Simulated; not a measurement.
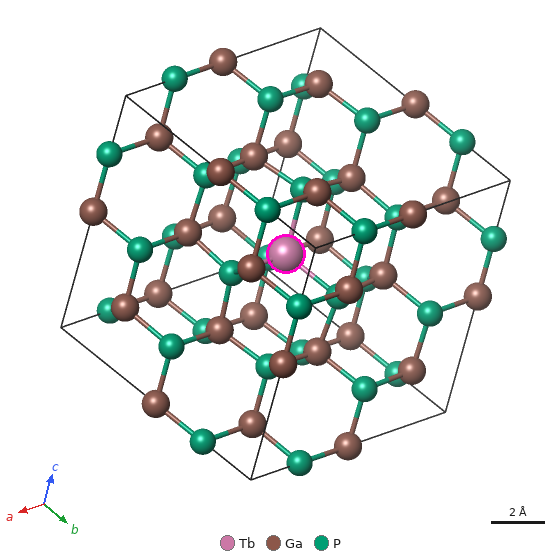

View from a general direction, drawn as a ball-and-stick model. One supercell is framed, with atoms on its boundary repeated. The host is GaP, in a cell of 32 sites, and the cell carries a charge of +1. A ring marks the defect's site.

Identify the point defect.

Answer. Terbium on a gallium site (a substitutional impurity). It is bonded to four P in a tetrahedral arrangement at about 2.6 Å.

The model was built from a structure listed in the Materials Project, repeated into a supercell with a point defect put in. Earlier steps of the study may have refined or changed the cell and positions. It was set up as input for a calculation with the program.

Timing: the PBEsol+U relaxation behind this was stopped at its time limit after 15 min of wall time on 8 threads of Arm Neoverse V2. Shared machine; development build.
